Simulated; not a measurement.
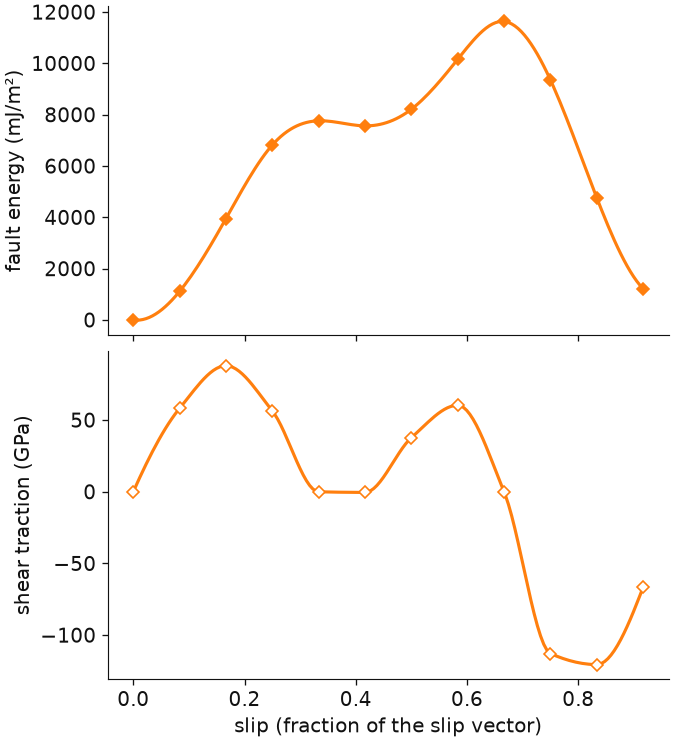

Caption: Fault energy and shear traction against slip for BN, space group P6_3mc (No. 186).

The highest fault energy among the points, a lower bound to the barrier to rigid slip along this vector, is 11600 mJ/m² at slip 0.667; a local minimum of 7570 mJ/m² at slip 0.417 lies on this line, which needn't make it a metastable fault. The shear traction goes from 0 GPa at slip 0.0000 to −66 GPa at 0.9167, not monotonically, with a high of 88 GPa at 0.1667 and a low of −121 GPa at 0.8333. The spacing at cut is 1.58 Å.

Computed with an electronic-structure code: rigid slide of a crystal across a plane by tilting cell vector c, one fault a cell, unrelaxed, by plane-wave density functional theory with PAW datasets, free energies less that of the undisturbed cell; scalar-relativistic. Level: r2SCAN, no spin polarisation.

wave cutoff 500 eV; k mesh 10×10×2; occupations Gaussian; smearing width 0.05 eV; k shift (0, 0, 0) (mesh steps); start as given; height of the cut 0 (fraction of cell vector c); slip vector (1, 1) (multiples of cell vectors a and b).

Starting cell:
```
CELL_PARAMETERS angstrom
-2.55394 0.00000 0.00000
-1.27697 -2.21178 0.00000
0.00000 0.00000 12.68056
ATOMIC_POSITIONS crystal
B 0.66667 0.66667 0.22904
B 0.66667 0.66667 0.56237
B 0.66667 0.66667 0.89571
B 0.33333 0.33333 0.06237
B 0.33333 0.33333 0.39571
B 0.33333 0.33333 0.72904
N 0.66667 0.66667 0.10423
N 0.66667 0.66667 0.43756
N 0.66667 0.66667 0.77089
N 0.33333 0.33333 0.93756
N 0.33333 0.33333 0.27089
N 0.33333 0.33333 0.60423
```

Keep in mind: reference crystal is not relaxed.

Time and hardware: 12 of the runs behind this (r2SCAN single point; inputs of 12 atoms) took 15 to 30 s of wall time each (median 28 s), on 2 threads of Intel Xeon at 2.5 GHz (Skylake/Cascade Lake). Launch command: `dft run input.yaml --threads 2 --pin off --max-ram 5120MiB --backend cpu --events-out ev --progress --plain --runs-dir out`. The hosts were shared, so the times are rough. The program was a development build.
